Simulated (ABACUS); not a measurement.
## Energy of SnS along an even scaling of the cell

System: SnS (Fm-3m, 2 atoms in the cell).
Method: Kohn-Sham DFT of a periodic cell, PBE, PseudoDojo NC SR 0.4.1 PBE standard, no spin polarisation (ABACUS 3.10.1).

The 7 runs differ only in the geometry, by an even scaling of the cell at fixed fractional positions. The structure derives from an entry of the Crystallography Open Database.

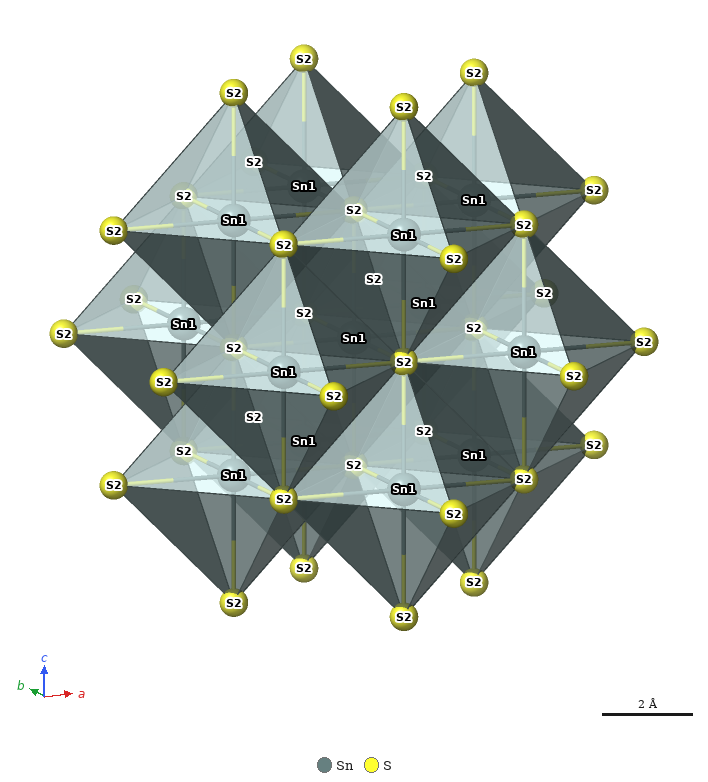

Figure 1. The structure of run 4 (polyhedral view of the cell 4 times as large as that of the calculation, set on its symmetry axes, seen slightly off an axis; polyhedra are completed across the faces of the cell; atoms are numbered from 1 in the order of the input).

## Input of run 4
```
INPUT_PARAMETERS
suffix              SnS
calculation         scf
basis_type          lcao
pseudo_dir          ./
orbital_dir         ./
symmetry            1
dft_functional      pbe
ecutwfc             100
pseudo_rcut         10
nspin               1
nbands              14
ks_solver           genelpa
smearing_method     fd
smearing_sigma      0.00367493
scf_thr             1e-07
scf_nmax            100
mixing_type         broyden
mixing_beta         0.7
cal_force           1
cal_stress          1
out_mul             1
```

## File STRU of run 4
```
ATOMIC_SPECIES
Sn 118.7100 Sn.upf
S 32.0600 S.upf

NUMERICAL_ORBITAL
Sn_confined-atom_8au_2s2p2d.orb
S_confined-atom_7au_2s2p1d.orb

LATTICE_CONSTANT
1.8897261246

LATTICE_VECTORS
0.0000000000 2.9000000000 2.9000000000
2.9000000000 0.0000000000 2.9000000000
2.9000000000 2.9000000000 0.0000000000

ATOMIC_POSITIONS
Direct

Sn
0.0
1
0.5000000000 0.5000000000 0.5000000000 1 1 1

S
0.0
1
0.0000000000 0.0000000000 0.0000000000 1 1 1
```

## File KPT of run 4
```
K_POINTS
0
Gamma
8 8 8 0 0 0
```

Command:
```bash
OMP_NUM_THREADS=1 mpirun -np 4 abacus > log
```

Run 5 differs from it as follows:
```diff
-0.0000000000 2.9000000000 2.9000000000
-2.9000000000 0.0000000000 2.9000000000
-2.9000000000 2.9000000000 0.0000000000
+0.0000000000 2.9192058577 2.9192058577
+2.9192058577 0.0000000000 2.9192058577
+2.9192058577 2.9192058577 0.0000000000
```

## Results, with one run withheld

```tsv
run	volume per atom (Å³)	free energy per atom, from the lowest run given (meV)	pressure (GPa)	gap on the mesh (eV)
1	22.926	47.20	6.64	0.65
2	23.413	29.43	5.05	0.59
3	23.901	16.27	3.62	0.49
4	24.389	7.22	2.33	0.40
5	24.877	?	?	?
6	25.365	0.00	0.12	0.24
7	25.852	1.05	−0.82	0.16
```

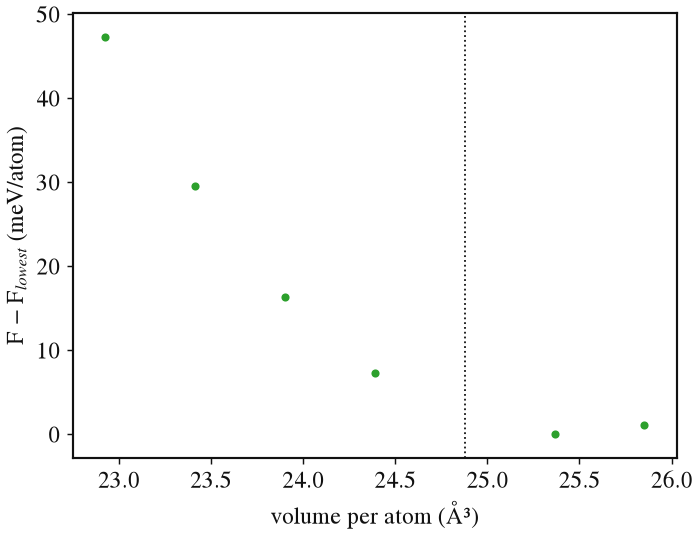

Figure 2. Free energy per atom of the runs given; the dotted line marks run 5.

Estimate the energy of run 5 from the others.

A cubic polynomial in V^(−2/3) (the Birch–Murnaghan form), fitted to the 6 runs given, misses them by at most 0.01 meV per atom. With x = V^(−2/3) − 0.11929 Å⁻², it reads F = 9.0522 + 5004.7 x + 6.9521e+05 x² + 1.6247e+06 x³ (meV per atom). At run 5 it gives 1.94 meV per atom, and the run itself gives 1.98. The slope of the fit gives a pressure −dF/dV of 1.17 GPa there, and the run prints 1.17 GPa. The fit has its minimum at 25.428 Å³ per atom, where V d²F/dV² gives 50.7 GPa: the bulk modulus at this level, since symmetry fixes the shape and the positions. The gap on the mesh goes, without turning, from 0.65 eV in run 1 to 0.16 eV in run 7; run 5 has 0.32 eV. These are gaps of this functional on this mesh, which can miss the band edges; they aren't the measured gap.

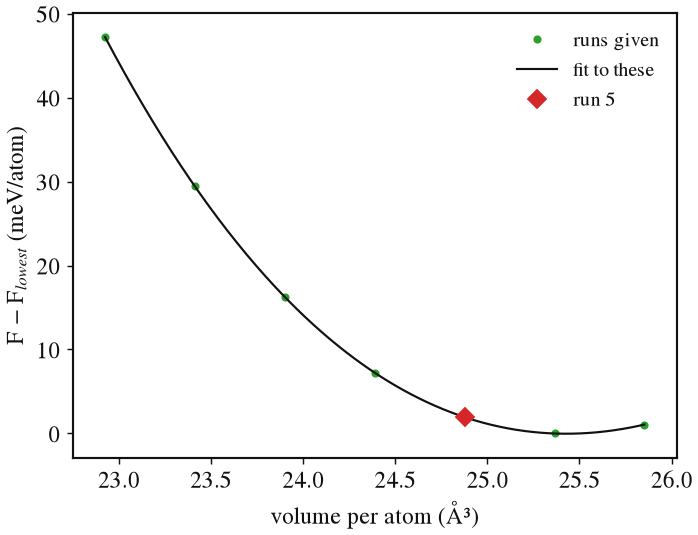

Figure 3. The fit and the withheld run.

## Some lines of the output (run 5)
```
[...]
 E_Fermi        0.6418074928         8.7322389214
 E_Fermi        0.6682395387         9.0918653546
 E_Fermi        0.6599687125         8.9793349917
 E_Fermi        0.6603514771         8.9845427710
 E_Fermi        0.6603588907         8.9846436383
 E_Fermi        0.6604579614         8.9859915646
 E_Fermi        0.6604612481         8.9860362830
 E_Fermi        0.6604619969         8.9860464708
 E_KS(sigma->0) -179.7362224480      -2445.4367622890
 E_Fermi        0.6604620794         8.9860475931
 final etot is -2445.4369011 eV
 EFERMI = 8.9860475931 eV
 TOTAL-PRESSURE: 11.690615 KBAR
 !FINAL_ETOT_IS -2445.4369010680738938 eV
```

Notes: Points of doubt noted for this run: home made orbitals.

Wall times with 2 atoms in the input: PBE single point, 4.2 s; PBE equation of state (6 runs), 4 to 5.4 s each. They ran on 4 MPI ranks of AMD EPYC 7B13 (Zen 3). This isn't a like-for-like benchmark. The hosts were shared with other jobs.
